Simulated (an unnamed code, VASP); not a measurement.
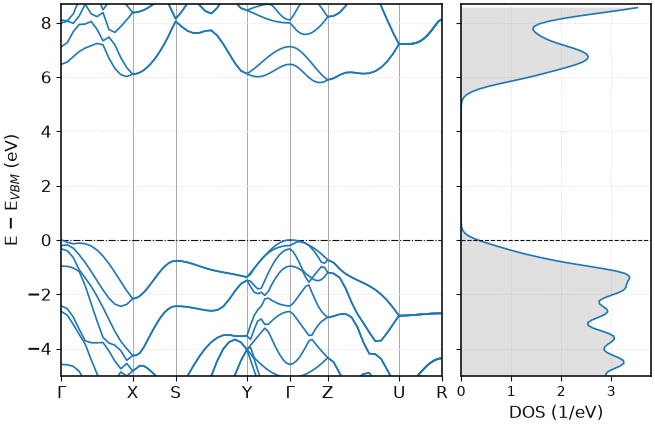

Band structure and density of states. Energies are counted from the top of the valence band. The path runs straight from each named point to the next. The DOS curve is built from the levels of the k mesh with Gaussians 0.55 eV wide, which also blur the band edges; ripples of that width can come from the mesh.

Question: Which system does the plot belong to?
A. fcc Hf, space group Fm-3m, 1 atom in the primitive cell (cubic a = 4.440 Å); PBEsol
B. fcc Cs, space group Fm-3m, 1 atom in the primitive cell (cubic a = 7.897 Å); optB88-vdW
C. BN, space group Pnma (No. 62), 8 atoms in the cell (a = 4.88 Å, b = 2.59 Å, c = 4.29 Å, α = 90.00°, β = 90.00°, γ = 90.00°); PBEsol

Answer: C. The material is gapped. The gap along this path is 5.79 eV and indirect, from the valence-band top at Γ to the conduction-band bottom between Γ and Z; the smallest direct gap is 6.15 eV, between Γ and Z. Points of the k mesh off the path narrow it to 5.53 eV. At Z the lowest conduction band lies only 0.10 eV higher. The top valence level at Γ is a single band, not degenerate (spin aside). The top valence band spans 2.8 eV and the lowest conduction band 2.3 eV. A primitive orthorhombic lattice: the path Γ–X–S–Y–Γ–Z–U–R runs through the special points of its Brillouin zone.

Level of theory: PBEsol, all-electron LAPW, no spin polarisation, no spin-orbit coupling, 6×10×6 k mesh, Fermi-Dirac smearing of 0.05 eV; code unnamed.

LDA, GGA and most meta-GGA functionals understate gaps. The cell is at −5 GPa in this functional. The usual form of BN is layered hexagonal. In reduced coordinates of the cell that was run, X is (0, 0.5, 0), S is (0, 0.5, 0.5), Y is (0, 0, 0.5), Z is (0.5, 0, 0), U is (0.5, 0.5, 0) and R is (0.5, 0.5, 0.5).

The hosts were shared, and the unnamed code was a development build.
